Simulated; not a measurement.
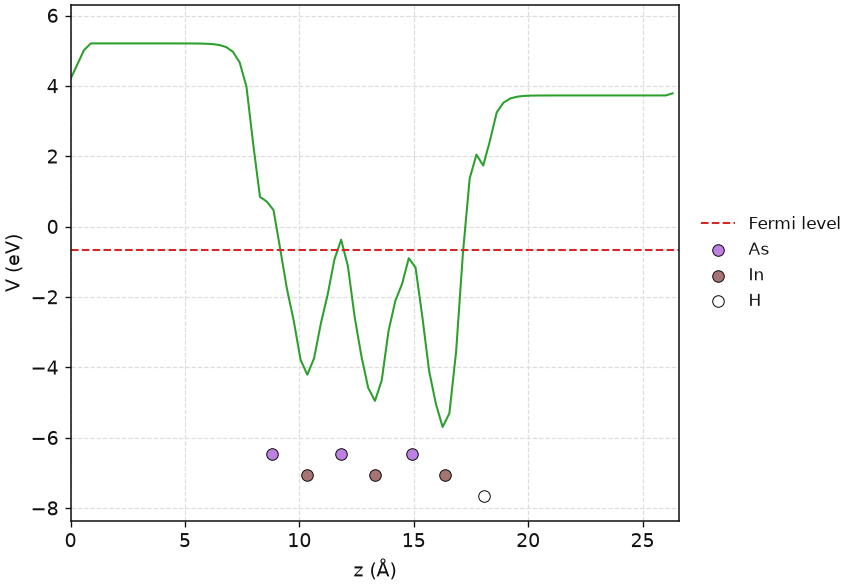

Plane-averaged electrostatic potential energy of an electron across the slab; circles at the bottom mark the heights of the atoms (positions after relaxation).

System: a (100) slab cut from InAs (F-43m), of composition In₃As₃H (not the bulk's), ended by In above and As below, 7 atoms in the cell. Starting structure of the relaxation:

```cif
data_structure
_symmetry_space_group_name_H-M 'P 1'
_symmetry_Int_Tables_number 1
_cell_length_a 4.3045
_cell_length_b 4.3045
_cell_length_c 26.6093
_cell_angle_alpha 90.000
_cell_angle_beta 90.000
_cell_angle_gamma 90.000
_cell_volume 493.03
loop_
_atom_site_label
_atom_site_type_symbol
_atom_site_fract_x
_atom_site_fract_y
_atom_site_fract_z
_atom_site_occupancy
As1 As 0.00000 0.50000 0.31944 1
In1 In 0.50000 0.50000 0.37663 1
As2 As 0.50000 0.00000 0.43382 1
In2 In 0.00000 0.00000 0.48944 1
As3 As 0.00000 0.50000 0.54821 1
In3 In 0.50000 0.50000 0.60748 1
H1 H 0.50000 0.50000 0.67287 1
```

DFT PBEsol, scalar-relativistic, plane waves, PAW, no spin polarisation, 7×7×1 k mesh, 420 eV cutoff.

### Read off the work function of each face.

The work function is 4.40 eV at the right face and 5.88 eV at the left.

### How thick are slab and vacuum?

The outermost atoms are 9.3 Å apart, which leaves 17.3 Å of vacuum in a cell 26.6 Å high.

### Do the two faces differ, and what does that say about the slab's dipole?

The vacuum level is 1.48 eV higher at the left than at the right, so the slab carries a dipole along its normal; the ramp in the vacuum, at or near the edge of the plot, is the dipole correction that keeps each side flat.

The PBEsol relaxation behind this (7 atoms in its input) took 2 min on 2 threads of AMD EPYC 7R43 (Zen 3), with a peak memory of 0.87 GiB. Launch command: `dft run input.yaml --threads 2 --pin off --max-ram 5120MiB --backend cpu --events-out ev --progress --plain --runs-dir out`. The host was shared, so the time is rough. The program was a development build.
